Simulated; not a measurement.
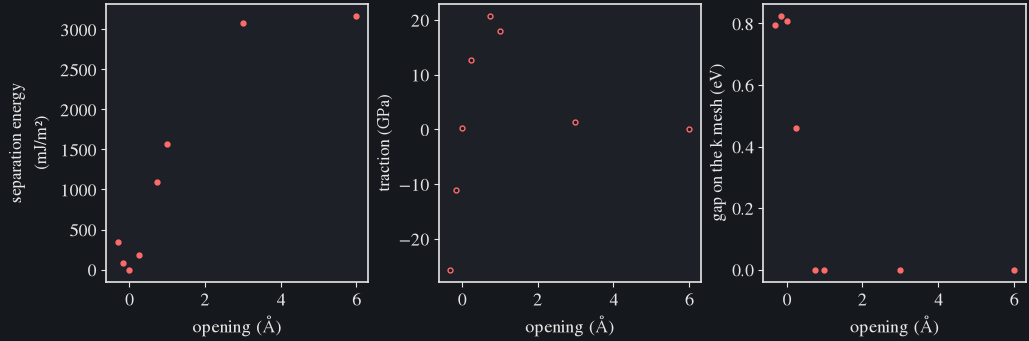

The figure shows the separation energy, traction and gap on the k mesh against opening for AlGaAs₂, space group R3m (No. 160).

Structure:
```xyz
12
Lattice="2.0057 -3.4739 0.0000 2.0057 -1.1580 -6.5459 10.0283 3.4739 0.0000" Properties=species:S:1:pos:R:3 pbc="T T T"
Al    2.9669   -0.3618   -0.0047
Al    6.9782   -0.3618   -0.0047
Al   10.9895   -0.3618   -0.0047
Ga    2.9669   -2.6777   -3.2704
Ga    4.9725    0.7962   -3.2704
Ga    8.9839    0.7962   -3.2704
As   10.9895    1.9541   -4.0942
As    4.9725   -1.5198   -4.0942
As    8.9839   -1.5198   -4.0942
As    2.9669   -2.6777   -0.8130
As    4.9725    0.7962   -0.8130
As    8.9839    0.7962   -0.8130
```

How it was computed, with an electronic-structure code: rigid opening of a crystal across a plane by lengthening cell vector c along the normal, one cut a cell, unrelaxed, by plane-wave density functional theory with PAW datasets, free energies less that of the undisturbed cell; scalar-relativistic. Level: PBEsol, no spin polarisation.

wave cutoff 420 eV; k mesh 7×4×3; occupations Gaussian; smearing width 0.05 eV; k shift (0, 0, 0) (mesh steps); start as given; height of the cut 0 (fraction of cell vector c).

The points at opening 0.50 Å, 1.50 Å, 2.00 Å and 4.50 Å are left out of the plot. What values does the calculation give there?

```
opening (Å)  separation energy (mJ/m²)  traction (GPa)  gap on the k mesh (eV)
       0.50                      584.9           18.89                   0.036
       1.50                     2322.8           12.07                   0.000
       2.00                     2766.5            6.22                   0.000
       4.50                     3155.4            0.11                   0.000
```

Note: gap closes along the scan on a mesh chosen for the insulator; odd k mesh can miss points on the zone edge; reference crystal is not relaxed.

Timing: 12 of the runs behind this (PBEsol single point; inputs of 12 atoms) took 39 s to 2.7 min of wall time each (median 63 s), on 2 threads of Arm Neoverse V1 or Intel Xeon Platinum 8259CL (Skylake/Cascade Lake). Launch command: `dft run input.yaml --threads 2 --pin off --max-ram 5120MiB --backend cpu --events-out ev --progress --plain --runs-dir out`. The hosts were shared, and the program was a development build.
